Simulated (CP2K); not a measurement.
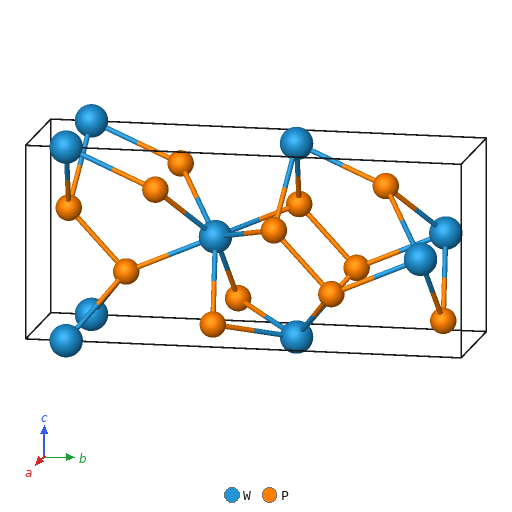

System: P₂W, space group Cmc2_1 (No. 36). The picture shows the conventional cell.

Structure:
```xyz
6
Lattice="5.8000 0.0000 0.0000 -4.9365 3.0448 0.0000 0.0000 0.0000 4.9732" Properties=species:S:1:pos:R:3 pbc="T T T"
W    -3.9365    2.7612    2.4866
W     4.8000    0.2836    0.0000
P    -1.7370    2.1375    1.4935
P     2.6005    0.9074    3.9801
P    -0.3209    1.7359    3.0670
P     1.1844    1.3090    0.5804
```

Computed with CP2K 2026.2: DFT in Gaussian orbitals with a plane-wave density, no spin polarisation; energies at scaled volumes of the given cell, shape and fractions fixed, counted from the fit's minimum, third-order Birch-Murnaghan fit. Level: PBEsol.

- k mesh: 9×9×6
- occupations: Fermi–Dirac
- smearing width: 0.05 eV
- potentials: GTH PBE with UZH TZVP basis
- density cutoff: 6123 eV
- program settings: ngrids 5, basis sets W TZVP-MOLOPT-PBE-GTH-q14, basis sets P TZVP-MOLOPT-PBE-GTH-q5, cutoff ry 450 Ry, rel cutoff ry 60 Ry

What does the calculation give for the energy and pressure against volume? The volume takes the values 13.76, 14.05, 14.35, 14.64, 14.93, 15.22, 15.52 Å³/atom.

A third-order Birch–Murnaghan fit gives V0 = 14.57 Å³/atom, B0 = 217 GPa and B′ = 4.4. The energy is 33.61 meV/atom at volume 13.76 Å³/atom and 37.43 meV/atom at 15.52 Å³/atom; the lowest computed point is at volume 14.64 Å³/atom (0.23 meV/atom). The pressure falls from 14.04 GPa at volume 13.76 Å³/atom to −11.93 GPa at 15.52 Å³/atom, and changes sign near 14.57 Å³/atom.

```json
{"volume (Å³/atom)": "13.76", "energy (meV/atom)": "33.61", "pressure (GPa)": "14.04"}
{"volume (Å³/atom)": "14.05", "energy (meV/atom)": "13.15", "pressure (GPa)": "8.46"}
{"volume (Å³/atom)": "14.35", "energy (meV/atom)": "2.35", "pressure (GPa)": "3.45"}
{"volume (Å³/atom)": "14.64", "energy (meV/atom)": "0.23", "pressure (GPa)": "-1.05"}
{"volume (Å³/atom)": "14.93", "energy (meV/atom)": "5.89", "pressure (GPa)": "-5.08"}
{"volume (Å³/atom)": "15.22", "energy (meV/atom)": "18.52", "pressure (GPa)": "-8.69"}
{"volume (Å³/atom)": "15.52", "energy (meV/atom)": "37.43", "pressure (GPa)": "-11.93"}
```

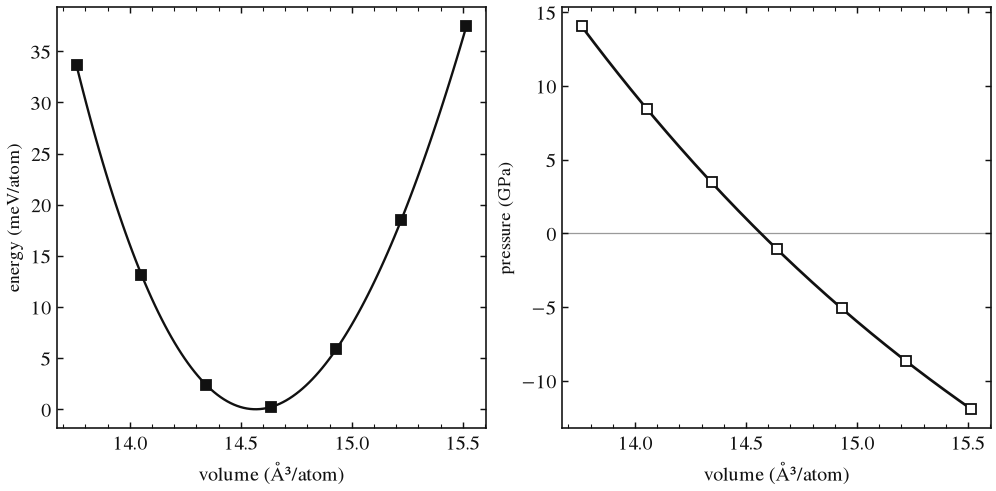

Limits of the calculation: shape and atomic fractions are frozen while scaling, which makes layered, chain and framework solids too stiff.

Run time: the PBEsol equation of state behind this (6 atoms in its input) took 7.8 min of wall time on 3 threads of Arm Neoverse V1. The host was shared with other jobs.
